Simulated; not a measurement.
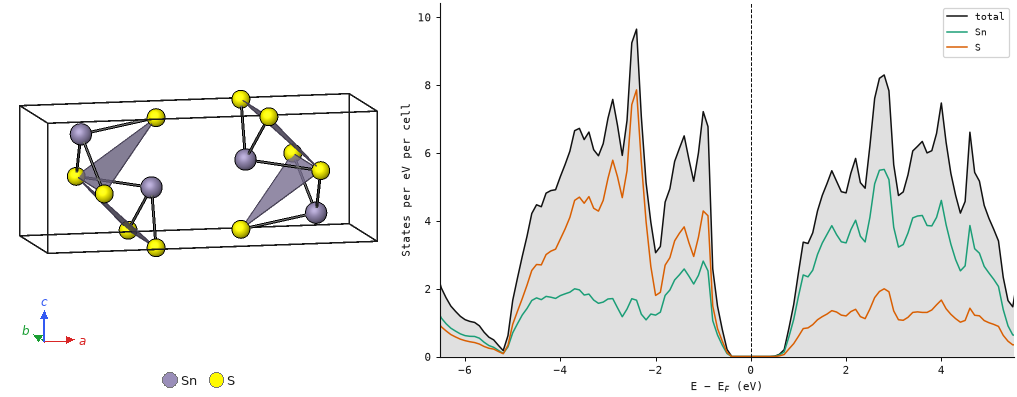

Density of states of SnS, space group Pnma (No. 62), 8 atoms in the cell, beside the structure. DFT PBE, scalar-relativistic, plane waves, PAW, no spin polarisation, 4×8×6 k mesh, 420 eV cutoff, Gaussian smearing of 0.02 eV. Energies are counted from the Fermi level. The partial curves are projected on Löwdin-orthogonalised atomic shells.

There is a gap; over the k points computed it is 0.95 eV. By projected weight, the top eV of the valence band is S (60 %) and Sn (40 %); the bottom eV of the conduction band is Sn (75 %) and S (25 %).

Time and hardware: the PBE single point behind this (8 atoms in its input) took 4.5 min of wall time on one thread of Arm Neoverse V1, with a peak memory of 1.3 GiB. The host was shared, and the program was a development build.
